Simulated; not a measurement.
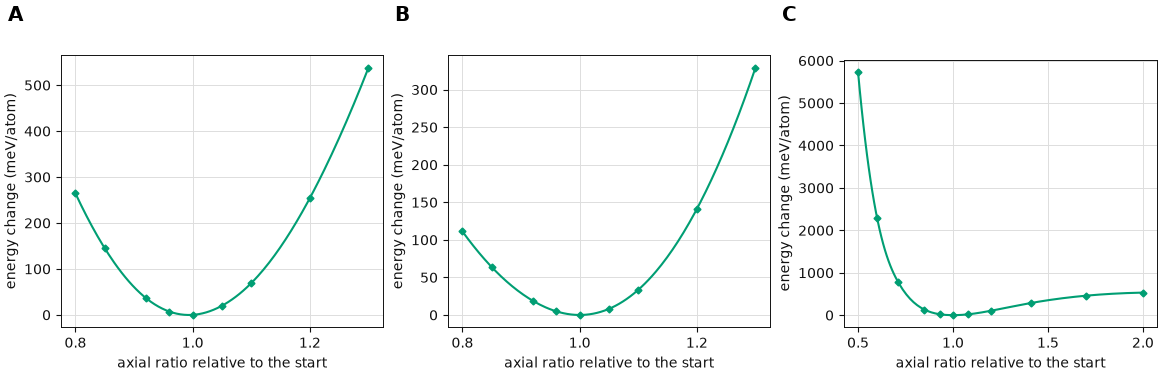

Each panel shows the energy change against relative axial ratio for one of these solids: Al, Im-3m (No. 229), 16.1 Å³/atom, path trigonal; AlGaN₂, P-4m2 (No. 115), 10.9 Å³/atom, path tetragonal; Rh, P6_3/mmc (No. 194), 14.3 Å³/atom, path axial.

Method: deformation of a crystal at fixed volume, lengths along the axis scaled against those across it, fractional coordinates fixed, by plane-wave density functional theory with PAW datasets, free energies less that of the undisturbed cell, pressure positive in compression; scalar-relativistic. Level: r2SCAN, no spin polarisation.

Question: Match the panels to the solids.

Answer: A is Rh (energy change from 0 meV/atom to 538 meV/atom); B is AlGaN₂ (energy change from 0 meV/atom to 329 meV/atom); C is Al (energy change from 0 meV/atom to 5735 meV/atom).

For Al, limits of the calculation: reference crystal is not relaxed.

For AlGaN₂, limits of the calculation: reference crystal is not relaxed; the atomic fractions, and in a volume scan the shape, are frozen while scaling, which makes layered, chain and framework solids too stiff.

For Rh, limits of the calculation: reference crystal is not relaxed; the atomic fractions, and in a volume scan the shape, are frozen while scaling, which makes layered, chain and framework solids too stiff.

Cost: 28 of the runs behind this (r2SCAN single point) needed 3.7 to 32 s of wall time each (median 12 s), on one thread of various Intel Xeon processors. Launch command: `dft run input.yaml --threads 1 --pin off --max-ram 2560MiB --backend cpu --events-out ev --progress --plain --runs-dir out`. The hosts were shared, and the program was a development build.
